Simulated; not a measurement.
## Single-point calculation of CuI

The run: single-point calculation of CuI (I-4m2, 2 atoms in the cell). Method and program: DFT, LDA, all-electron LAPW, scalar-relativistic; levels at fixed fractional wave vectors of a strained or displaced cell, no spin polarisation.

The structure derives from an entry of the Crystallography Open Database. It belongs to a series of runs on one base structure; here: film at in-plane strain +0.02. Figures and captions count atoms from 1; the log counts them from 0 in places.

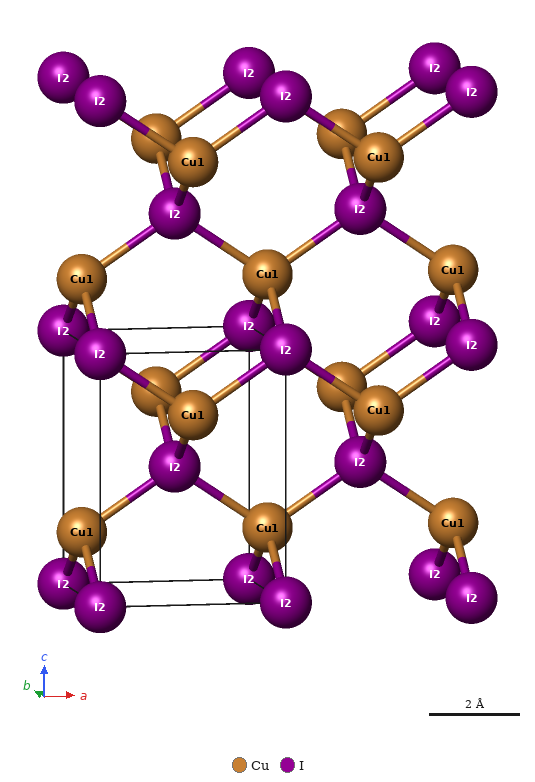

*The input geometry (ball-and-stick view of the cell 2 times as large as that of the calculation, set on its symmetry axes, repeated 2 × 1 × 2, seen slightly off an axis; atoms are numbered from 1 in the order of the input).*

Near neighbours in the crystal (not all of them lie inside the picture): Cu has 4 I at 2.55 Å; I has 4 Cu at 2.55 Å.

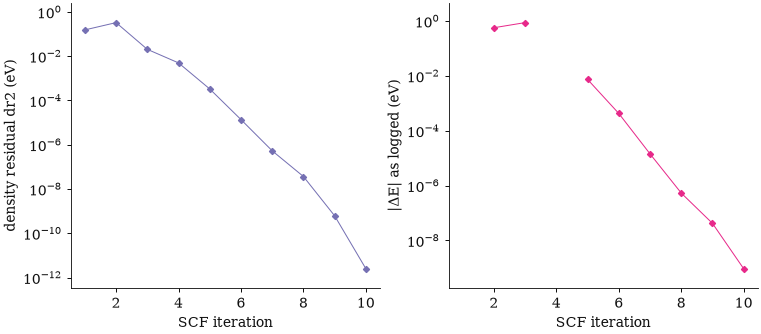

*Convergence of the self-consistent field: density residual dr2 and size of the energy change against the SCF iteration.*

The residual comes down, with one marked jump up, by a factor of about 2, at step 2.

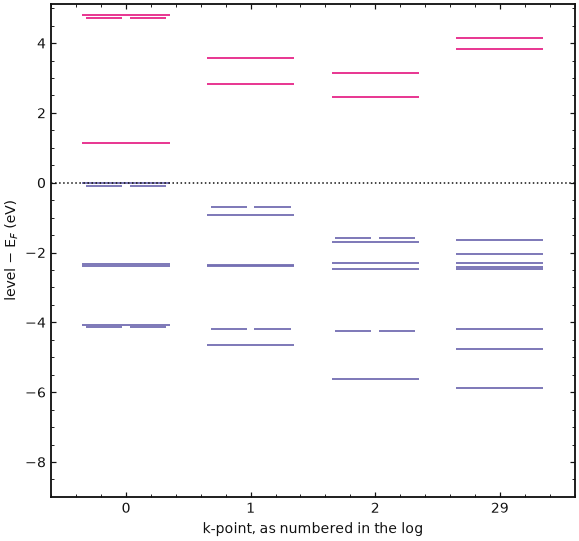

*Kohn–Sham levels near the Fermi level (dotted) at the few k-points that the log prints; levels within 0.02 eV of each other stand side by side.*

Among these points the highest filled and lowest empty levels are 1.13 eV apart, which is the gap on the mesh.

The input that produced these results follows, with the program's output.

### The input
```yaml
crystal:
  lattice:
    - [2.98960850653, 2.98960850653, 0.0]
    - [-2.98960850653, 2.98960850653, 0.0]
    - [0.0, 2.98960850653, 2.84950542402]
  atoms:
    - { symbol: Cu, position: [0.75, 0.25, 0.5] }
    - { symbol: I, position: [0.0, 0.0, 0.0] }
kpoints:
  mp_grid: { grid: [6, 6, 6] }
scf:
  occupations: { method: fixed }
  convergence: { dr2_threshold: 1.0e-10 }
hamiltonian:
  xc: lda
  pseudopotentials: { kind: all_electron, lapw: { basis_error: 0.0005 } }
output:
  forces: true
  stress: true
  eigenstates:
    kpoints:
      - [0.0, 0.0, 0.0]
      - [-0.5, -0.5, -0.5]
      - [-0.5, 0.5, 0.0]
      - [0.0, 0.0, -0.5]
      - [0.0, -0.5, -0.5]
      - [0.0, 0.5, 0.0]
      - [-0.5, 0.0, 0.0]
      - [-0.5, 0.0, -0.5]
  eigenvalues: true
```

Run as:
```bash
dft run input.yaml --threads 1 --pin off --max-ram 3072MiB --backend cpu --events-out ev --progress --plain --runs-dir out
```

### Output
```
LAPW: plane waves up to 9.281 Å⁻¹, error target 5.0e-4 eV per atom; small_component_spin mean_spin; Cu in spheres of 1.260 Å, 19 of its electrons in bands, Dirac shells []; I in spheres of 1.289 Å, 25 of its electrons in bands, Dirac shells [] (how accurate: hamiltonian.pseudopotentials.lapw.basis_error, Limitations)
Engine: dft, x86_64-unknown-linux-gnu
Pseudopotentials: kind: all_electron
Pseudopotential: Cu, LAPW, valence charge 19, lapw/all_electron/scalar/gaussian/Cu, Koelling and Harmon's equation, gaussian nucleus
Pseudopotential: I, LAPW, valence charge 25, lapw/all_electron/scalar/gaussian/I, Koelling and Harmon's equation, gaussian nucleus
Functional definition: SPW92
  exchange = slater_x
  correlation = pw_c
davidson cushion auto → on  (no smearing: the cushion is to keep the highest requested band from converging to the state above it; pin scf.eigensolver.cushion to override)
Crystal: 2 atoms, lattice volume = 50.936 Å³
Basis set: ecut = 328.1928839349432 eV, 685 PW (Γ), exchange–correlation at level 2
Bands: 27, of which v1, the nominal top of the filled ones, is band 22 counted from 1 (21 counted from 0)
Symmetry: 8 space group operations
Space group: I-4m2 (ITA 119), of the structure as read, at distance tolerance 3.7e-5 Å
k-points: 30 of 216 (time reversal used)
Non-local potential: Cu, projectors of the file, none
Non-local potential: I, projectors of the file, none
Initial density: superposition of atomic densities (chi_scale 0.1, normalization cell, long waves kept (reshape's long-wave potential 0.00 eV rms))
Initial wavefunctions: plane waves of lowest kinetic energy (no species holds an atomic orbital)
Functional: x = slater, c = lda
iter 1 solved again at ethr=3.48e-4 eV; its pass at ethr=1.00e-1 eV (dr2=1.53e-1 eV) is discarded
SCF iter   1: F=—  HF=-238450.466657 eV  |F-HF|=—  |Δ(HF+E_count)|=         —  Δρ=1.96e-2  dr2=1.54e-1  ethr=3.48e-4  ⟨swp⟩=2.8  Hψ=5509  notcnv=0
preconditioner: auto → none  [insulator: Δε(μ)=0.433 eV  Ē_g=9.606 eV  n_scr=14 (ndim 8)  ℏωp=22.1 eV  f_vac=0.175  ε∞_Penn≈6.3]
SCF iter   2: F=—  HF=-238451.038866 eV  |F-HF|=—  |Δ(HF+E_count)|=   5.72e-1  Δρ=1.86e-2  dr2=3.29e-1  ethr=3.48e-4  ⟨swp⟩=3.0  Hψ=2805  notcnv=0  recentre
SCF iter   3: F=—  HF=-238450.159444 eV  |F-HF|=—  |Δ(HF+E_count)|=   8.79e-1  Δρ=6.94e-3  dr2=2.04e-2  ethr=3.48e-4  ⟨swp⟩=3.0  Hψ=2748  notcnv=0
SCF iter   4: F=—  HF=-238450.158009 eV  |F-HF|=—  |Δ(HF+E_count)|=         —  Δρ=2.74e-3  dr2=4.98e-3  ethr=4.64e-5  ⟨swp⟩=2.7  Hψ=2477  notcnv=0
the basis was enlarged: its passes take 168.5 KiB over the memory plan, 1 of 1 planned eigensolver slots
iter 5 solved again at ethr=7.54e-7 eV; its pass at ethr=1.13e-5 eV (dr2=3.32e-4 eV) is discarded
SCF iter   5: F=—  HF=-238450.150547 eV  |F-HF|=—  |Δ(HF+E_count)|=   7.46e-3  Δρ=6.80e-4  dr2=3.31e-4  ethr=7.54e-7  ⟨swp⟩=2.0  Hψ=4252  notcnv=0
SCF iter   6: F=—  HF=-238450.150120 eV  |F-HF|=—  |Δ(HF+E_count)|=   4.28e-4  Δρ=1.36e-4  dr2=1.37e-5  ethr=7.51e-7  ⟨swp⟩=2.9  Hψ=2504  notcnv=0
SCF iter   7: F=—  HF=-238450.150105 eV  |F-HF|=—  |Δ(HF+E_count)|=   1.44e-5  Δρ=2.35e-5  dr2=5.32e-7  ethr=3.10e-8  ⟨swp⟩=3.0  Hψ=2701  notcnv=0
SCF iter   8: F=—  HF=-238450.150105 eV  |F-HF|=—  |Δ(HF+E_count)|=   5.36e-7  Δρ=6.25e-6  dr2=3.67e-8  ethr=1.21e-9  ⟨swp⟩=2.2  Hψ=2428  notcnv=0
SCF iter   9: F=—  HF=-238450.150105 eV  |F-HF|=—  |Δ(HF+E_count)|=   4.21e-8  Δρ=8.43e-7  dr2=6.14e-10  ethr=8.33e-11  ⟨swp⟩=2.9  Hψ=2517  notcnv=0
SCF iter  10: F=-238450.150105 eV  HF=-238450.150105 eV  |F-HF|=1.16e-10  |Δ(HF+E_count)|=  9.31e-10  Δρ=5.24e-8  dr2=2.50e-12  ethr=3.04e-12 (applied; sched 1.40e-12)  ⟨swp⟩=2.2  Hψ=2426  notcnv=0
SCF 1 converged in 10 iterations: F = -238450.150105 eV  dr2 = 2.50e-12
NSCF: frozen V_eff on 8 k-points
SCF converged after 10 iterations
Free energy (F): -238450.150105 eV
Harris-Foulkes:  -238450.150105 eV  (|F-HF|=1.16e-10)
Internal energy: -238450.150105 eV  (E = F + TS)
E sigma→0 (E₀):  -238450.150105 eV
Fermi energy:    10.438074 eV
--- Per-component energies (eV) ---
  E_band       = -1798.436319
  E_kinetic    = 250442.833819
  E_xc         = -6552.955268
  E_electrostatic = -482340.028656  (all electrons and nuclei)
  E_smearing   = -0.000000  (= −TS)
  E_closure    = 0.000000  (closes the sum)
  E_atoms      = -238443.162664  (free atoms, spherical and without spin; not in F)
  Σ components = -238450.150105   (vs F -238450.150105, Δ=0.00e0)
  Basis errors (estimates in eV, not in F): energy 2.1e-4 per atom: plane waves 2.0e-4 (1.1e-4 summed), levels above the bands 0.0e0, relativity 4.9e-9, radial functions 1.8e-5, core shells 2.3e-8; eigenvalues (radial functions only) 5.9e-7; not estimated: angular momenta, meshes, grids; target (lapw.basis_error) 5.0e-4; muffin-tin radii Cu 1.260 Å, I 1.289 Å
--- Forces (eV/Å), atoms counted from 1 ---
  atom   1  Cu    -0.00000000     0.00000000     0.00000000
  atom   2  I      0.00000000     0.00000000     0.00000000
  max |Σ_I F_I| component: 1.39e-17 eV/Å
--- Stress (GPa, compression-positive) ---
       -0.950345       0.000000       0.000000
        0.000000      -0.950345       0.000000
        0.000000       0.000000       0.017494
  P = ⅓ Tr σ = -0.6277 GPa (-6.277 kbar)
--- Band table (eV; the first three rows and the last of 30) ---
  k-point 0: bands = ["-165.1395", "-112.3359", "-112.3359", "-112.3286", "-100.6825", "-58.5404", "-58.5368", "-58.5368", "-35.4262", "-35.4195", "-35.4195", "-35.4176", "-35.4089", "-4.1672", "6.2995", "6.2995", "6.3501", "8.0552", "8.1044", "10.3532", "10.3532", "10.4381", "11.5700", "15.1559", "15.1559", "15.2314", "18.4456"]
  k-point 1: bands = ["-165.1395", "-112.3359", "-112.3359", "-112.3286", "-100.6825", "-58.5404", "-58.5368", "-58.5368", "-35.4264", "-35.4192", "-35.4192", "-35.4174", "-35.4090", "-3.9498", "5.7793", "6.2595", "6.2595", "8.0437", "8.0851", "9.5117", "9.7318", "9.7318", "13.2603", "14.0218", "16.2084", "16.2084", "18.0439"]
  k-point 2: bands = ["-165.1395", "-112.3359", "-112.3359", "-112.3286", "-100.6825", "-58.5405", "-58.5369", "-58.5369", "-35.4267", "-35.4186", "-35.4186", "-35.4171", "-35.4091", "-3.4646", "4.8078", "6.1841", "6.1841", "7.9561", "8.1448", "8.7375", "8.8500", "8.8500", "12.8808", "13.5758", "18.4309", "18.4535", "18.4535"]
  k-point 29: bands = ["-165.1395", "-112.3359", "-112.3359", "-112.3286", "-100.6825", "-58.5404", "-58.5369", "-58.5369", "-35.4255", "-35.4197", "-35.4188", "-35.4174", "-35.4087", "-3.2591", "4.5559", "5.6864", "6.2576", "7.9704", "8.0158", "8.1512", "8.3984", "8.7871", "14.2594", "14.5864", "17.9098", "18.0211", "20.6293"]
```

### Results in brief

```tsv
quantity	value
outcome	converged
space group (tolerance 0.01 Å)	I-4m2 (119)
electrons in bands	44
free energy	−238450.1501 eV
Fermi energy	10.438 eV
gap on the k-point mesh	1.13 eV
pressure	−0.63 GPa
largest force (length of the vector)	under 0.001 eV/Å
hardware	1 thread of Intel Xeon (Granite Rapids), 64 GiB of memory available, shared host
wall time	14 s
peak memory	0.36 GiB
```
